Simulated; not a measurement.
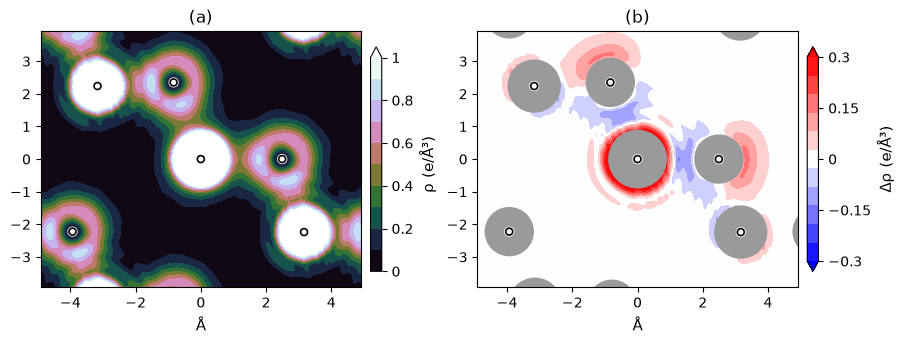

A point defect in GaP, in a 54-site supercell (relaxed): (a) valence pseudo-density and (b) its difference from the perfect crystal, on a plane through the defect site (centre) and two of its neighbours; periodic copies of the defect may show near the edges. Circles mark nuclei; grey discs cover the cores in (b).

Host space group F-43m; k mesh 1×1×1 (Γ alone, too coarse to place levels well against the band edges), Gaussian smearing of 0.05 eV; spin-polarised. The defect started at one place with small seeded moments; other sites and spin states weren't tried.

The calculation used an electronic-structure code, DFT PBE, scalar-relativistic, plane waves, PAW.

Which defect is it: In on a gallium site, a gallium vacancy or interstitial Li?

Answer. In on a gallium site: the site holds an atom whose density differs from that of its host twins. Counted by group, the number of valence electrons is unchanged (the map also holds any semicore shells that the PAW files keep).

Timing: 3 timed runs behind this (inputs of 54 atoms) took 8.2 s to 2.7 min of wall time each, on 8 threads of Intel Xeon Platinum 8259CL (Skylake/Cascade Lake). The machines were shared with other jobs. The program was a development build.
